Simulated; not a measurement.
Consider YZn15Se16 (cell with a defect).

```yaml
crystal:
  lattice:
    - [5.73176, -5.73176, 5.73176]
    - [-5.73176, 5.73176, 5.73176]
    - [-5.73176, -5.73176, -5.73176]
  atoms:
    - { symbol: Y, position: [0.25000, 0.75000, 0.00000] }
    - { symbol: Zn, position: [0.50242, 0.75000, 0.74258] }
    - { symbol: Zn, position: [0.75000, 0.75000, 0.50000] }
    - { symbol: Zn, position: [0.99258, 0.00242, 0.00000] }
    - { symbol: Zn, position: [0.25000, 0.00242, 0.74258] }
    - { symbol: Zn, position: [0.99258, 0.75000, 0.25242] }
    - { symbol: Zn, position: [0.75000, 0.25000, 0.00000] }
    - { symbol: Zn, position: [0.50742, 0.00742, 0.50984] }
    - { symbol: Zn, position: [0.75984, 0.00742, 0.25742] }
    - { symbol: Zn, position: [0.99758, 0.24016, 0.74758] }
    - { symbol: Zn, position: [0.50242, 0.49258, 0.00000] }
    - { symbol: Zn, position: [0.25000, 0.25000, 0.50000] }
    - { symbol: Zn, position: [0.74016, 0.49758, 0.74758] }
    - { symbol: Zn, position: [0.50742, 0.25984, 0.25742] }
    - { symbol: Zn, position: [0.99758, 0.49758, 0.49016] }
    - { symbol: Zn, position: [0.25000, 0.49258, 0.25242] }
    - { symbol: Se, position: [0.25000, 0.02210, 0.00000] }
    - { symbol: Se, position: [0.50140, 0.00140, 0.75311] }
    - { symbol: Se, position: [0.74828, 0.99689, 0.49828] }
    - { symbol: Se, position: [0.99860, 0.25172, 0.00000] }
    - { symbol: Se, position: [0.25000, 0.25172, 0.74860] }
    - { symbol: Se, position: [0.00311, 0.00140, 0.25140] }
    - { symbol: Se, position: [0.75172, 0.49860, 0.00000] }
    - { symbol: Se, position: [0.49689, 0.24828, 0.49828] }
    - { symbol: Se, position: [0.74828, 0.24828, 0.24689] }
    - { symbol: Se, position: [0.97790, 0.47790, 0.72790] }
    - { symbol: Se, position: [0.52210, 0.75000, 0.00000] }
    - { symbol: Se, position: [0.25000, 0.49860, 0.50172] }
    - { symbol: Se, position: [0.75172, 0.75000, 0.74860] }
    - { symbol: Se, position: [0.50140, 0.50311, 0.25140] }
    - { symbol: Se, position: [0.99860, 0.75000, 0.50172] }
    - { symbol: Se, position: [0.25000, 0.75000, 0.27210] }
```

The program warned that a starting moment wasn't kept; spin-polarised, but the moments vanished.

The calculation used DFT PBE, scalar-relativistic, plane waves, PAW.

Question: What can the converged valence pseudo-density and electron localisation function tell about the bonding?

Answer: Zn–Se (2.46 Å): ρ at the midpoint is about 0.45 e/Å³; the ELF is about 0.60 at the midpoint.
Y–Se (2.70 Å): ρ is about 0.38 e/Å³ halfway; the ELF is about 0.45 at the midpoint.
Zn–Se (2.50 Å): ρ is about 0.42 e/Å³ halfway, with its minimum of 0.37 e/Å³ about 1.1 Å from Zn; the ELF is about 0.55 at the midpoint.

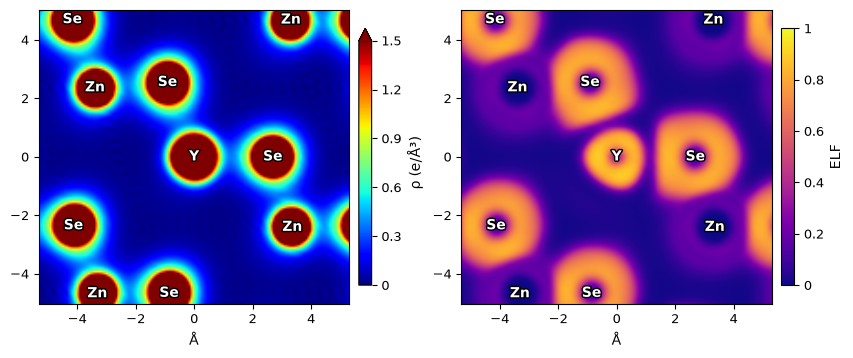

Computed valence pseudo-density and electron localisation function on the (010) plane of the calculation cell, in this order. 

Cost: the PBE relaxation behind this (32 atoms in its input) needed 3 min of wall time on 8 threads of Arm Neoverse V2, with a peak memory of 4.1 GiB. The command was `dft run input.yaml --threads 8 --pin off --max-ram 16384MiB --backend cpu --events-out ev --progress --plain --runs-dir out`. The host was shared, so the time is rough. The program was a development build.
